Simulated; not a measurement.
A periodic structure is given below.

```
CELL_PARAMETERS angstrom
5.20512 0.00000 0.00000
0.00000 8.22578 0.00000
0.00000 0.00000 9.34467
ATOMIC_POSITIONS crystal
Ti 0.75000 0.25000 0.75000
Ti 0.50000 0.00000 0.50000
Al 0.75000 0.58367 0.75000
Al 0.75000 0.91633 0.75000
Al 0.50000 0.66633 0.50000
Al 0.50000 0.33367 0.50000
Ti 0.75000 0.75000 0.25000
Ti 0.50000 0.50000 0.00000
Al 0.75000 0.08367 0.25000
Al 0.75000 0.41633 0.25000
Al 0.50000 0.16633 0.00000
Al 0.50000 0.83367 0.00000
Ti 0.25000 0.25000 0.25000
Ti 0.00000 0.00000 0.00000
Al 0.25000 0.58367 0.25000
Al 0.25000 0.91633 0.25000
Al 0.00000 0.66633 0.00000
Al 0.00000 0.33367 0.00000
Ti 0.25000 0.75000 0.75000
Ti 0.00000 0.50000 0.50000
Al 0.25000 0.08367 0.75000
Al 0.25000 0.41633 0.75000
Al 0.00000 0.16633 0.50000
Al 0.00000 0.83367 0.50000
```

Give a crystallographic description of this input.

Answer. Its composition is TiAl$_{2}$. Its lattice is face-centred orthorhombic, its space group Fddd (No. 70). One cell contains 8 Ti, 16 Al, 24 atoms in all. With all contacts inside bonding distance counted, the coordination numbers are Ti 10 and Al 10. Not all metal-metal contacts are counted.

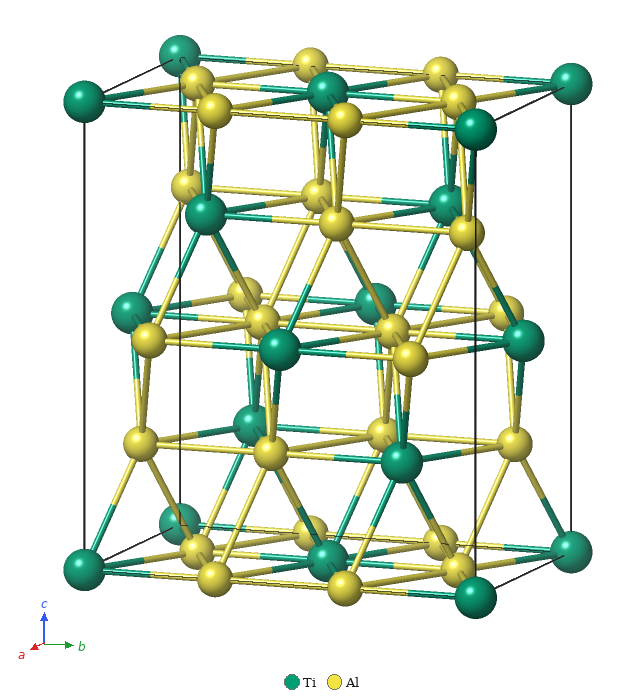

Ball-and-stick representation of a periodic structure, projected slightly off an axis. The conventional unit cell is outlined; an atom on or near a face, edge or corner is repeated at each equivalent position. Colours: titanium teal, aluminium yellow.

Its origin is a structure as deposited in the Crystallography Open Database, with elements exchanged, so it need not be a known form of the compound. Atoms and cell were optimised with DFT PBE, scalar-relativistic, plane waves, PAW.

A run of the PBE cell relaxation behind this (6 atoms in its input) took 98 s of wall time on one thread of Intel Xeon 6975P-C (Granite Rapids), with a peak memory of 0.69 GiB. The command was `dft run input.yaml --threads 1 --pin off --max-ram 2560MiB --backend cpu --events-out ev --progress --plain --runs-dir out`. The host was shared, and the program was a development build.
